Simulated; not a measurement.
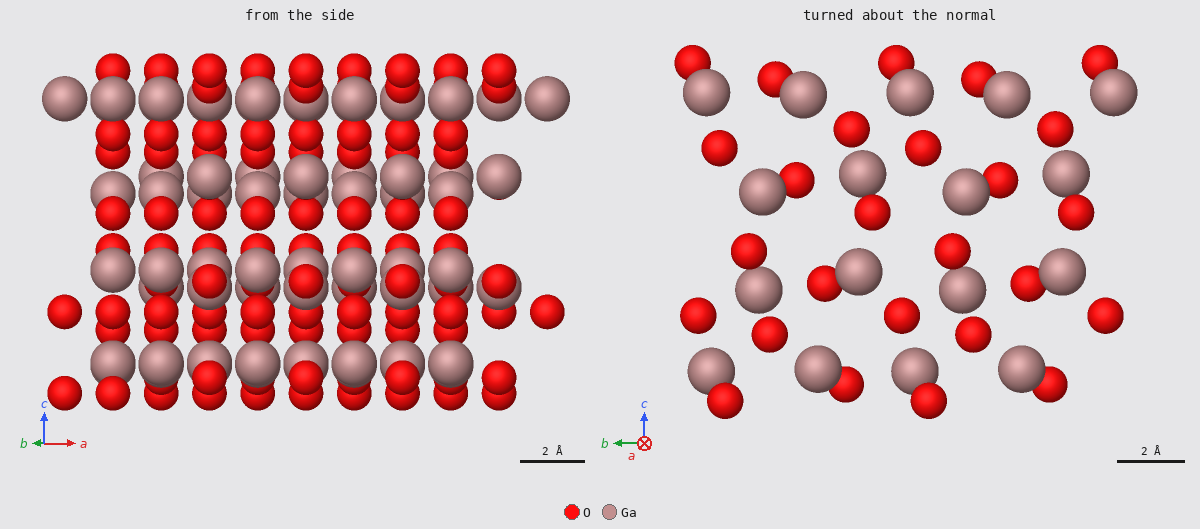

A spheres-only picture of a periodic slab, seen from the side and turned about the normal. The surface normal points up in side views; the vacuum is left out. 4×2 cells are drawn in the plane, with atoms at the edges repeated.

The cell holds 8 Ga, 12 O. The slab was cut from bulk Ga2O3 (C2/m).

What height do the atoms span?

About 10 Å from the lowest to the highest atom.

Which lattice plane is parallel to the surface?

(0 0 1).

Method: DFT PBEsol, scalar-relativistic, plane waves, PAW; wavefunction cutoff 420 eV, 9×5×1 k-points, Gaussian smearing of 0.05 eV, no spin polarisation.

At what depth below vacuum (top side) do the band edges lie?

The valence edge lies 7.32 eV below it (ionisation potential) and the conduction edge 5.93 eV (electron affinity). These are Kohn-Sham band edges, only estimates of the true removal and addition energies, and on cut faces they can belong to dangling-bond states in place of the bulk bands.

Its origin is a measured structure from the Crystallography Open Database, from which, or from its relaxed cell, a slab was cut. The atoms were relaxed in a fixed cell with DFT PBEsol, scalar-relativistic, plane waves, PAW.

The PBEsol relaxation behind this (20 atoms in its input) took 7.7 min of wall time on 2 threads of Intel Xeon 6975P-C (Granite Rapids), with a peak memory of 1.6 GiB. Command: `dft run input.yaml --threads 2 --pin off --max-ram 5120MiB --backend cpu --events-out ev --progress --plain --runs-dir out`. The host was shared, so the time is rough. The program was a development build.
